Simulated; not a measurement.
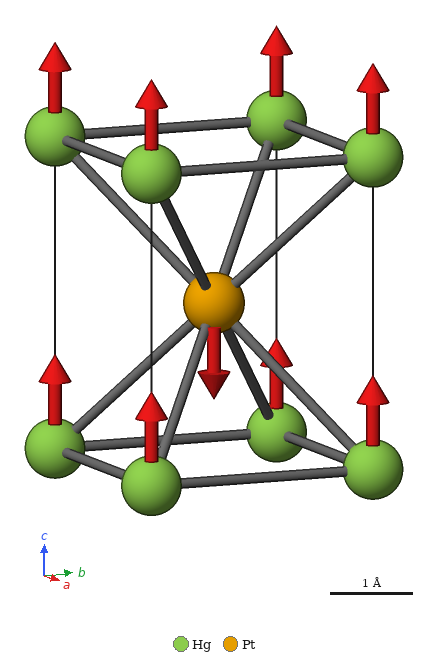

One vibrational mode of solid HgPt at 0.98 times its rest volume at the zone centre. Displacements are drawn as red arrows; their common scale and sign are arbitrary. The picture is a ball-and-stick view of the cell of the calculation, seen slightly off an axis.

Computed with DFT PBEsol, scalar-relativistic, plane waves, PAW. Settings: plane-wave cutoff 420 eV; k-point mesh 14 × 14 × 12; occupations fermi dirac; smearing width 0.15 eV; no spin polarisation.

The frequencies depend somewhat on the k-mesh and the smearing.

**Describe the mode and give its frequency.**

This is the A₂u mode at 160 cm⁻¹, the highest optical level, infrared-active by symmetry. The Pt sublattice moves against the Hg sublattice, along c; the kinetic energy is shared as Pt 51 %, Hg 49 %. In this calculation the crystal has no gap, so free carriers would screen its infrared response.

Timing: the PBEsol phonon run behind this needed 1.7 min of wall time on one thread of Arm Neoverse V2, with a peak memory of 1.1 GiB. The host was shared, and the program was a development build.
